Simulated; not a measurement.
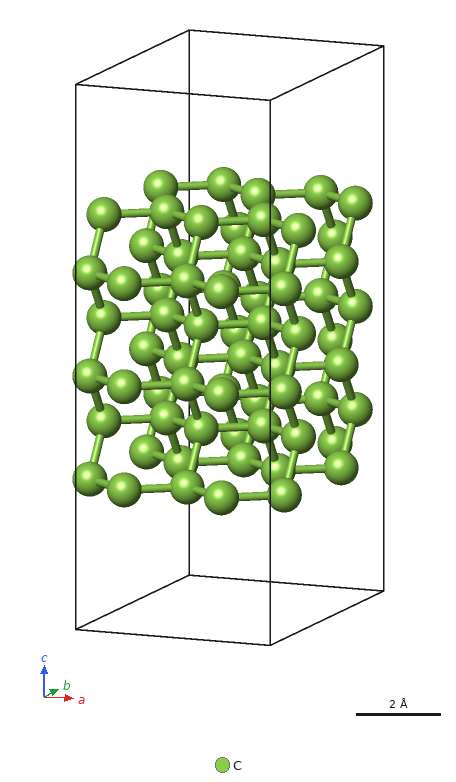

Figure 1. The structure as given in the input (ball-and-stick view of the 2 × 1 repeat of the cell, with the vacuum cut short, seen slightly off an axis).

**Geometry relaxation of C (part 1 of 3)**

C (slab, 24 atoms in the cell), computed with DFT PBEsol, scalar-relativistic, plane waves, PAW, no spin polarisation.

The structure derives from an entry of the Crystallography Open Database. The input holds or restrains some coordinates. It belongs to a series of runs on one base structure; here: lower part held, upper part relaxed from the bulk's places.

**The program's output**
```
Engine: dft, x86_64-unknown-linux-gnu
Pseudopotentials: kind: paw
Pseudopotential: C, paw, valence charge 4, recommended cutoff 420 eV (normal), C.paw
Functional definition: PBEsol
  exchange = pbesol_x
  correlation = pbesol_c
Crystal: 24 atoms, lattice volume = 380.121 Å³
Basis set: ecut = 420 eV, 7465 PW (Γ), exchange–correlation on 36×96×288 points (8 copies of the dense FFT grid, shifted against one another)
Bands: 72, of which v1, the nominal top of the filled ones, is band 48 counted from 1 (47 counted from 0)
Symmetry: 8 space group operations
k-points: 18 of 44
Non-local potential: C, projectors of the file, l = 0: 2, l = 1: 2, l = 2: 1
PAW form: soft (Blöchl's): semilocal exchange-correlation on the pseudo side does not see the compensation charge
PAW frozen core: C, regenerated for the run's functional, and the local potential with it (the file was generated under x = pbe(κ = 0.804, μ = 0.2195149727645171), c = pbe(β = 0.06672455060314922))
PAW one-centre angular grid: C, 110 points (default); XC on 64 Gauss nodes
Initial density: superposition of atomic densities (neutral atoms: chi_scale 0, normalization atom), corrected by the library's trained network
Initial wavefunctions: pseudopotential atomic-orbital guess
Functional: x = pbesol(κ = 0.804, μ = 0.12345679012345678), c = pbesol(β = 0.046)
SCF iter   1: F=—  HF=-5904.413219 eV  |F-HF|=—  |Δ(HF+E_count)|=         —  Δρ=1.10e-2  dr2=2.15e0  ethr=1.77e-3  p=0.000 e·Å  D=7.64e-14 V/Å  ΔV_dip=-0.00 eV  dr2_dipole=9.08e-8  V_vac-E_F(+/−)=5.15/5.15 eV  ⟨swp⟩=14.4  Hψ=9887  notcnv=0  defer=150
efield: sawtooth ramp at fractional position 0.9800 (placed from the atoms, in the widest stretch of the axis that holds none; the zero of the levels goes with the place), width 0.0400; the density the first Hamiltonian is built on has a dipole p = 0.000 e·Å; the dipole correction subtracts the counter field D = 7.64e-14 V/Å, which shifts the + side's vacuum level by -0.00 eV against the − side's; the planar-averaged density in the ramp window peaks in size at 1.4e-5 e/Å³
preconditioner: auto → LDOS  [metal: Δε(μ)=0.047 eV  Ē_g=15.012 eV  σ=0.050 eV  W_gap=0.49  n_scr=58 (ndim 8)  ℏωp=18.7 eV  f_vac=0.551  D(μ)=4.40/eV (n_scr^D=22)  β→1.0]
SCF iter   2: F=—  HF=-5904.113731 eV  |F-HF|=—  |Δ(HF+E_count)|=   2.99e-1  Δρ=4.62e-3  dr2=7.93e-2  ethr=1.77e-3  p=0.000 e·Å  D=1.80e-5 V/Å  ΔV_dip=-0.00 eV  dr2_dipole=4.14e-7  V_vac-E_F(+/−)=5.95/5.95 eV  ⟨swp⟩=2.4  Hψ=1908  notcnv=0  defer=334
SCF iter   3: F=—  HF=-5904.100666 eV  |F-HF|=—  |Δ(HF+E_count)|=   1.31e-2  Δρ=1.76e-3  dr2=2.04e-2  ethr=8.26e-5  p=0.000 e·Å  D=5.59e-8 V/Å  ΔV_dip=-0.00 eV  dr2_dipole=2.47e-9  V_vac-E_F(+/−)=6.01/6.01 eV  ⟨swp⟩=3.5  Hψ=2670  notcnv=0  defer=334
SCF iter   4: F=—  HF=-5904.095374 eV  |F-HF|=—  |Δ(HF+E_count)|=   5.29e-3  Δρ=3.73e-4  dr2=1.22e-3  ethr=2.13e-5  p=-0.000 e·Å  D=-7.82e-7 V/Å  ΔV_dip=0.00 eV  dr2_dipole=1.15e-9  V_vac-E_F(+/−)=6.05/6.05 eV  ⟨swp⟩=2.1  Hψ=1689  notcnv=0  defer=334
SCF iter   5: F=—  HF=-5904.095583 eV  |F-HF|=—  |Δ(HF+E_count)|=   2.10e-4  Δρ=9.93e-5  dr2=8.71e-5  ethr=1.27e-6  p=-0.000 e·Å  D=-1.77e-7 V/Å  ΔV_dip=0.00 eV  dr2_dipole=2.73e-10  V_vac-E_F(+/−)=6.07/6.07 eV  ⟨swp⟩=2.3  Hψ=2143  notcnv=0  defer=334
iter 6 did not close the SCF: its close was put off until two iterations running show no level that it waits for move by more than its bar (scf_convergence_deferred on its scf_iter line)
SCF iter   6: F=-5904.095585 eV  HF=-5904.095584 eV  |F-HF|=1.15e-6  |Δ(HF+E_count)|=   6.26e-7  Δρ=2.69e-5  dr2=4.43e-6  ethr=1.04e-8  p=-0.000 e·Å  D=-9.47e-8 V/Å  ΔV_dip=0.00 eV  dr2_dipole=3.42e-12  V_vac-E_F(+/−)=6.07/6.07 eV  ⟨swp⟩=43.8  Hψ=20070  notcnv=0
iter 7 did not close the SCF: its close was put off until two iterations running show no level that it waits for move by more than its bar (scf_convergence_deferred on its scf_iter line)
SCF iter   7: F=-5904.095587 eV  HF=-5904.095586 eV  |F-HF|=2.52e-7  |Δ(HF+E_count)|=   2.31e-6  Δρ=7.27e-6  dr2=2.07e-7  ethr=4.61e-9  p=0.000 e·Å  D=1.18e-8 V/Å  ΔV_dip=-0.00 eV  dr2_dipole=4.33e-13  V_vac-E_F(+/−)=6.07/6.07 eV  ⟨swp⟩=18.2  Hψ=12797  notcnv=0
SCF iter   8: F=-5904.095587 eV  HF=-5904.095587 eV  |F-HF|=2.13e-8  |Δ(HF+E_count)|=   2.94e-7  Δρ=2.02e-6  dr2=2.23e-8  ethr=2.15e-10  p=-0.000 e·Å  D=-1.66e-8 V/Å  ΔV_dip=0.00 eV  dr2_dipole=1.83e-12  V_vac-E_F(+/−)=6.07/6.07 eV  ⟨swp⟩=15.9  Hψ=11551  notcnv=0
SCF 1 converged in 8 iterations: F = -5904.095587 eV  dr2 = 2.23e-8
  greatest PAW one-centre occupation: 0.646 electrons in one spin orbital (limit 2), on the C atom at site 13 (counted from 0), in its partial waves of l = 0
relax step   1: F+E_penalty+E_count = -5904.09558666 eV  Δ(F+E_penalty+E_count) = +0.000e0 eV  max|allowed force component| = 4.449e0 eV/Å  Δτ_max = 0.0000 Å  (8 SCF iters, dr2 threshold 1.00e-5 eV, accepted)
Initial density: handed on by an earlier stage of this run
Initial wavefunctions: those handed on with the density
iter 1 solved again at ethr=4.78e-4 eV; its pass at ethr=3.10e-3 eV (dr2=4.59e-1 eV) is discarded
SCF iter   1: F=—  HF=-5905.495826 eV  |F-HF|=—  |Δ(HF+E_count)|=         —  Δρ=1.17e-2  dr2=4.61e-1  ethr=4.78e-4  p=-0.000 e·Å  D=-3.22e-8 V/Å  ΔV_dip=0.00 eV  dr2_dipole=7.11e-4  V_vac-E_F(+/−)=6.09/6.09 eV  ⟨swp⟩=2.1  Hψ=5339  notcnv=0  defer=332
efield: sawtooth ramp at fractional position 0.9800 (handed on by an earlier solve), width 0.0400; the density the first Hamiltonian is built on has a dipole p = -0.000 e·Å; the dipole correction subtracts the counter field D = -3.22e-8 V/Å, which shifts the + side's vacuum level by +0.00 eV against the − side's; the planar-averaged density in the ramp window peaks in size at 1.9e-7 e/Å³
preconditioner: auto → LDOS  [insulator: Δε(μ)=0.114 eV  Ē_g=15.465 eV  σ=0.050 eV  W_gap=0.60  n_scr=58 (ndim 8)  ℏωp=18.7 eV  f_vac=0.556  D(μ)=4.69/eV (n_scr^D=28)  ε∞_Penn≈2.5  β→1.0]
SCF iter   2: F=—  HF=-5905.428560 eV  |F-HF|=—  |Δ(HF+E_count)|=   6.73e-2  Δρ=7.59e-3  dr2=1.01e0  ethr=4.78e-4  p=0.044 e·Å  D=2.08e-2 V/Å  ΔV_dip=-0.44 eV  dr2_dipole=3.12e-1  V_vac-E_F(+/−)=5.57/6.01 eV  ⟨swp⟩=3.1  Hψ=2062  notcnv=0  defer=338  recentre
SCF iter   3: F=—  HF=-5905.350680 eV  |F-HF|=—  |Δ(HF+E_count)|=   7.79e-2  Δρ=1.94e-3  dr2=5.54e-2  ethr=4.78e-4  p=0.030 e·Å  D=1.44e-2 V/Å  ΔV_dip=-0.31 eV  dr2_dipole=2.03e-2  V_vac-E_F(+/−)=5.80/6.11 eV  ⟨swp⟩=2.9  Hψ=1813  notcnv=0  defer=336
SCF iter   4: F=—  HF=-5905.350228 eV  |F-HF|=—  |Δ(HF+E_count)|=   4.52e-4  Δρ=4.75e-4  dr2=2.36e-3  ethr=5.77e-5  p=0.032 e·Å  D=1.54e-2 V/Å  ΔV_dip=-0.33 eV  dr2_dipole=6.18e-4  V_vac-E_F(+/−)=5.77/6.10 eV  ⟨swp⟩=1.9  Hψ=1392  notcnv=0  defer=336
SCF iter   5: F=—  HF=-5905.350145 eV  |F-HF|=—  |Δ(HF+E_count)|=   8.32e-5  Δρ=1.05e-4  dr2=7.62e-5  ethr=1.04e-7  p=0.034 e·Å  D=1.61e-2 V/Å  ΔV_dip=-0.34 eV  dr2_dipole=3.06e-6  V_vac-E_F(+/−)=5.75/6.09 eV  ⟨swp⟩=32.5  Hψ=19602  notcnv=0
SCF iter   6: F=-5905.350145 eV  HF=-5905.350150 eV  |F-HF|=5.28e-6  |Δ(HF+E_count)|=   5.20e-6  Δρ=4.16e-5  dr2=1.35e-5  ethr=7.94e-8  p=0.034 e·Å  D=1.61e-2 V/Å  ΔV_dip=-0.34 eV  dr2_dipole=2.58e-11  V_vac-E_F(+/−)=5.75/6.09 eV  ⟨swp⟩=22.1  Hψ=15580  notcnv=0
SCF 2 converged in 6 iterations: F = -5905.350145 eV  dr2 = 1.35e-5
  greatest PAW one-centre occupation: 0.650 electrons in one spin orbital (limit 2), on the C atom at site 23 (counted from 0), in its partial waves of l = 0
relax step   2: F+E_penalty+E_count = -5905.35014516 eV  Δ(F+E_penalty+E_count) = -1.255e0 eV  max|allowed force component| = 2.030e0 eV/Å  Δτ_max = 0.1082 Å  (6 SCF iters, dr2 threshold 1.00e-4 eV, accepted)
iter 1 solved again at ethr=1.51e-3 eV; its pass at ethr=3.10e-3 eV (dr2=1.45e0 eV) is discarded
SCF iter   1: F=—  HF=-5905.933918 eV  |F-HF|=—  |Δ(HF+E_count)|=         —  Δρ=2.25e-2  dr2=1.48e0  ethr=1.51e-3  p=0.034 e·Å  D=1.61e-2 V/Å  ΔV_dip=-0.34 eV  dr2_dipole=5.34e-2  V_vac-E_F(+/−)=5.74/6.09 eV  ⟨swp⟩=1.0  Hψ=6194  notcnv=0  defer=231
efield: sawtooth ramp at fractional position 0.9800 (handed on by an earlier solve), width 0.0400; the density the first Hamiltonian is built on has a dipole p = 0.034 e·Å; the dipole correction subtracts the counter field D = 1.61e-2 V/Å, which shifts the + side's vacuum level by -0.34 eV against the − side's; the planar-averaged density in the ramp window peaks in size at 6.1e-7 e/Å³
preconditioner: auto → LDOS  [metal: Δε(μ)=0.052 eV  Ē_g=15.668 eV  σ=0.050 eV  W_gap=0.48  n_scr=58 (ndim 8)  ℏωp=18.7 eV  f_vac=0.565  D(μ)=5.03/eV (n_scr^D=28)  β→1.0]
SCF iter   2: F=—  HF=-5905.605197 eV  |F-HF|=—  |Δ(HF+E_count)|=   3.29e-1  Δρ=1.07e-2  dr2=6.98e-1  ethr=1.51e-3  p=0.119 e·Å  D=5.66e-2 V/Å  ΔV_dip=-1.20 eV  dr2_dipole=2.91e-2  V_vac-E_F(+/−)=4.90/6.10 eV  ⟨swp⟩=3.5  Hψ=2132  notcnv=0  defer=243
SCF iter   3: F=—  HF=-5905.404222 eV  |F-HF|=—  |Δ(HF+E_count)|=   2.01e-1  Δρ=1.32e-3  dr2=9.40e-3  ethr=7.27e-4  p=0.090 e·Å  D=4.27e-2 V/Å  ΔV_dip=-0.91 eV  dr2_dipole=9.70e-6  V_vac-E_F(+/−)=5.21/6.12 eV  ⟨swp⟩=3.0  Hψ=2252  notcnv=0  defer=339
SCF iter   4: F=—  HF=-5905.402921 eV  |F-HF|=—  |Δ(HF+E_count)|=   1.30e-3  Δρ=5.35e-4  dr2=1.61e-3  ethr=9.79e-6  p=0.092 e·Å  D=4.38e-2 V/Å  ΔV_dip=-0.93 eV  dr2_dipole=7.07e-6  V_vac-E_F(+/−)=5.19/6.13 eV  ⟨swp⟩=3.0  Hψ=2517  notcnv=0  defer=342
SCF iter   5: F=—  HF=-5905.402547 eV  |F-HF|=—  |Δ(HF+E_count)|=   3.74e-4  Δρ=1.40e-4  dr2=9.80e-5  ethr=1.68e-6  p=0.093 e·Å  D=4.40e-2 V/Å  ΔV_dip=-0.94 eV  dr2_dipole=7.90e-9  V_vac-E_F(+/−)=5.19/6.13 eV  ⟨swp⟩=2.1  Hψ=1913  notcnv=0  defer=342
SCF iter   6: F=-5905.402569 eV  HF=-5905.402576 eV  |F-HF|=7.06e-6  |Δ(HF+E_count)|=   2.88e-5  Δρ=5.83e-5  dr2=2.15e-5  ethr=1.02e-7  p=0.093 e·Å  D=4.41e-2 V/Å  ΔV_dip=-0.94 eV  dr2_dipole=5.44e-8  V_vac-E_F(+/−)=5.19/6.13 eV  ⟨swp⟩=30.7  Hψ=19156  notcnv=0
SCF 3 converged in 6 iterations: F = -5905.402569 eV  dr2 = 2.15e-5
  greatest PAW one-centre occupation: 0.677 electrons in one spin orbital (limit 2), on the C atom at site 23 (counted from 0), in its partial waves of l = 0
relax step   3: F+E_penalty+E_count = -5905.40256923 eV  Δ(F+E_penalty+E_count) = -5.242e-2 eV  max|allowed force component| = 1.824e0 eV/Å  Δτ_max = 0.1827 Å  (6 SCF iters, dr2 threshold 1.00e-4 eV, accepted)
iter 1 solved again at ethr=7.40e-4 eV; its pass at ethr=3.10e-3 eV (dr2=7.11e-1 eV) is discarded
SCF iter   1: F=—  HF=-5905.999643 eV  |F-HF|=—  |Δ(HF+E_count)|=         —  Δρ=1.32e-2  dr2=7.68e-1  ethr=7.40e-4  p=0.093 e·Å  D=4.41e-2 V/Å  ΔV_dip=-0.94 eV  dr2_dipole=1.98e-1  V_vac-E_F(+/−)=5.23/6.16 eV  ⟨swp⟩=1.3  Hψ=4797  notcnv=0  defer=339
efield: sawtooth ramp at fractional position 0.9800 (handed on by an earlier solve), width 0.0400; the density the first Hamiltonian is built on has a dipole p = 0.093 e·Å; the dipole correction subtracts the counter field D = 4.41e-2 V/Å, which shifts the + side's vacuum level by -0.94 eV against the − side's; the planar-averaged density in the ramp window peaks in size at 4.7e-7 e/Å³
eigensolver tolerance schedule calibrated: the retry pair's looser diagonalisation under-reported the residual by θ = 0.07 (0.12/decade); ethr = c·dr2/N_el runs at the constant in force after the calibration composes with the one it found (an armed cap, an earlier calibration), c = 7.0e-2
preconditioner: auto → LDOS  [metal: Δε(μ)=0.021 eV  Ē_g=15.420 eV  σ=0.050 eV  W_gap=0.23  n_scr=58 (ndim 8)  ℏωp=18.7 eV  f_vac=0.561  D(μ)=3.62/eV (n_scr^D=22)  β→1.0]
SCF iter   2: F=—  HF=-5905.965957 eV  |F-HF|=—  |Δ(HF+E_count)|=   3.37e-2  Δρ=7.86e-3  dr2=4.43e-1  ethr=5.57e-4  p=0.025 e·Å  D=1.19e-2 V/Å  ΔV_dip=-0.25 eV  dr2_dipole=3.66e-2  V_vac-E_F(+/−)=5.84/6.09 eV  ⟨swp⟩=3.5  Hψ=2633  notcnv=0  defer=338
SCF iter   3: F=—  HF=-5905.832638 eV  |F-HF|=—  |Δ(HF+E_count)|=   1.33e-1  Δρ=1.32e-3  dr2=1.10e-2  ethr=3.21e-4  p=0.062 e·Å  D=2.93e-2 V/Å  ΔV_dip=-0.62 eV  dr2_dipole=8.71e-4  V_vac-E_F(+/−)=5.49/6.11 eV  ⟨swp⟩=3.1  Hψ=2117  notcnv=0  defer=344
SCF iter   4: F=—  HF=-5905.830960 eV  |F-HF|=—  |Δ(HF+E_count)|=   1.68e-3  Δρ=3.71e-4  dr2=6.50e-4  ethr=8.00e-6  p=0.062 e·Å  D=2.94e-2 V/Å  ΔV_dip=-0.63 eV  dr2_dipole=5.30e-5  V_vac-E_F(+/−)=5.48/6.11 eV  ⟨swp⟩=2.9  Hψ=2635  notcnv=0  defer=346
SCF iter   5: F=—  HF=-5905.830945 eV  |F-HF|=—  |Δ(HF+E_count)|=   1.52e-5  Δρ=1.17e-4  dr2=1.07e-4  ethr=4.71e-7  p=0.063 e·Å  D=2.99e-2 V/Å  ΔV_dip=-0.64 eV  dr2_dipole=3.92e-6  V_vac-E_F(+/−)=5.47/6.11 eV  ⟨swp⟩=2.1  Hψ=1862  notcnv=0  defer=346
SCF iter   6: F=-5905.830942 eV  HF=-5905.830940 eV  |F-HF|=2.34e-6  |Δ(HF+E_count)|=   4.63e-6  Δρ=3.10e-5  dr2=5.20e-6  ethr=7.25e-8  p=0.063 e·Å  D=3.01e-2 V/Å  ΔV_dip=-0.64 eV  dr2_dipole=7.32e-8  V_vac-E_F(+/−)=5.47/6.11 eV  ⟨swp⟩=25.6  Hψ=16854  notcnv=0
SCF 4 converged in 6 iterations: F = -5905.830942 eV  dr2 = 5.20e-6
  greatest PAW one-centre occupation: 0.664 electrons in one spin orbital (limit 2), on the C atom at site 23 (counted from 0), in its partial waves of l = 0
relax step   4: F+E_penalty+E_count = -5905.83094226 eV  Δ(F+E_penalty+E_count) = -4.284e-1 eV  max|allowed force component| = 3.528e-1 eV/Å  Δτ_max = 0.0994 Å  (6 SCF iters, dr2 threshold 1.00e-4 eV, accepted)
SCF iter   1: F=—  HF=-5905.853256 eV  |F-HF|=—  |Δ(HF+E_count)|=         —  Δρ=2.30e-3  dr2=1.87e-2  ethr=2.92e-4  p=0.063 e·Å  D=3.01e-2 V/Å  ΔV_dip=-0.64 eV  dr2_dipole=2.21e-3  V_vac-E_F(+/−)=5.46/6.10 eV  ⟨swp⟩=2.8  Hψ=2435  notcnv=0  defer=344
efield: sawtooth ramp at fractional position 0.9800 (handed on by an earlier solve), width 0.0400; the density the first Hamiltonian is built on has a dipole p = 0.063 e·Å; the dipole correction subtracts the counter field D = 3.01e-2 V/Å, which shifts the + side's vacuum level by -0.64 eV against the − side's; the planar-averaged density in the ramp window peaks in size at 2.0e-7 e/Å³
preconditioner: auto → LDOS  [insulator: Δε(μ)=0.112 eV  Ē_g=15.481 eV  σ=0.050 eV  W_gap=0.60  n_scr=58 (ndim 8)  ℏωp=18.7 eV  f_vac=0.561  D(μ)=4.74/eV (n_scr^D=28)  ε∞_Penn≈2.5  β→1.0]
SCF iter   2: F=—  HF=-5905.851608 eV  |F-HF|=—  |Δ(HF+E_count)|=   1.65e-3  Δρ=1.13e-3  dr2=1.11e-2  ethr=1.95e-5  p=0.064 e·Å  D=3.06e-2 V/Å  ΔV_dip=-0.65 eV  dr2_dipole=2.78e-4  V_vac-E_F(+/−)=5.46/6.11 eV  ⟨swp⟩=3.1  Hψ=2946  notcnv=0  defer=347
SCF iter   3: F=—  HF=-5905.848994 eV  |F-HF|=—  |Δ(HF+E_count)|=   2.61e-3  Δρ=1.92e-4  dr2=1.87e-4  ethr=1.16e-5  p=0.063 e·Å  D=2.98e-2 V/Å  ΔV_dip=-0.63 eV  dr2_dipole=2.68e-5  V_vac-E_F(+/−)=5.47/6.11 eV  ⟨swp⟩=2.1  Hψ=1703  notcnv=0  defer=347
SCF iter   4: F=—  HF=-5905.849335 eV  |F-HF|=—  |Δ(HF+E_count)|=   3.41e-4  Δρ=4.55e-5  dr2=3.37e-5  ethr=1.95e-7  p=0.062 e·Å  D=2.97e-2 V/Å  ΔV_dip=-0.63 eV  dr2_dipole=1.14e-5  V_vac-E_F(+/−)=5.48/6.11 eV  ⟨swp⟩=2.4  Hψ=2021  notcnv=0  defer=347
iter 5 did not close the SCF: its close was put off until two iterations running show no level that it waits for move by more than its bar (scf_convergence_deferred on its scf_iter line)
SCF iter   5: F=-5905.849336 eV  HF=-5905.849338 eV  |F-HF|=1.16e-6  |Δ(HF+E_count)|=   2.58e-6  Δρ=1.62e-5  dr2=3.35e-6  ethr=8.10e-9  p=0.062 e·Å  D=2.97e-2 V/Å  ΔV_dip=-0.63 eV  dr2_dipole=1.38e-6  V_vac-E_F(+/−)=5.48/6.11 eV  ⟨swp⟩=24.5  Hψ=15289  notcnv=0
iter 6 did not close the SCF: its close was put off until two iterations running show no level that it waits for move by more than its bar (scf_convergence_deferred on its scf_iter line)
SCF iter   6: F=-5905.849341 eV  HF=-5905.849341 eV  |F-HF|=3.45e-8  |Δ(HF+E_count)|=   3.11e-6  Δρ=5.63e-6  dr2=1.40e-7  ethr=3.49e-9  p=0.062 e·Å  D=2.97e-2 V/Å  ΔV_dip=-0.63 eV  dr2_dipole=1.29e-8  V_vac-E_F(+/−)=5.48/6.11 eV  ⟨swp⟩=17.0  Hψ=12073  notcnv=0
SCF iter   7: F=-5905.849341 eV  HF=-5905.849341 eV  |F-HF|=3.34e-8  |Δ(HF+E_count)|=   1.39e-8  Δρ=1.75e-6  dr2=1.35e-8  ethr=1.46e-10  p=0.062 e·Å  D=2.97e-2 V/Å  ΔV_dip=-0.63 eV  dr2_dipole=1.04e-9  V_vac-E_F(+/−)=5.48/6.11 eV  ⟨swp⟩=13.4  Hψ=10654  notcnv=0
SCF 5 converged in 7 iterations: F = -5905.849341 eV  dr2 = 1.35e-8
relax step   5: F+E_penalty+E_count = -5905.84934079 eV  Δ(F+E_penalty+E_count) = -1.840e-2 eV  max|allowed force component| = 6.109e-2 eV/Å  Δτ_max = 0.0117 Å  (7 SCF iters, dr2 threshold 7.78e-6 eV, accepted)
```

Time and hardware: the PBEsol relaxation behind this (24 atoms in its input) took 2.1 min of wall time on 4 threads of Intel Xeon Platinum 8259CL (Skylake/Cascade Lake), with a peak memory of 1.1 GiB. The command was `dft run input.yaml --threads 4 --pin off --max-ram 10240MiB --backend cpu --events-out ev --progress --plain --runs-dir out`. The host was shared, so the time is rough. The program was a development build.
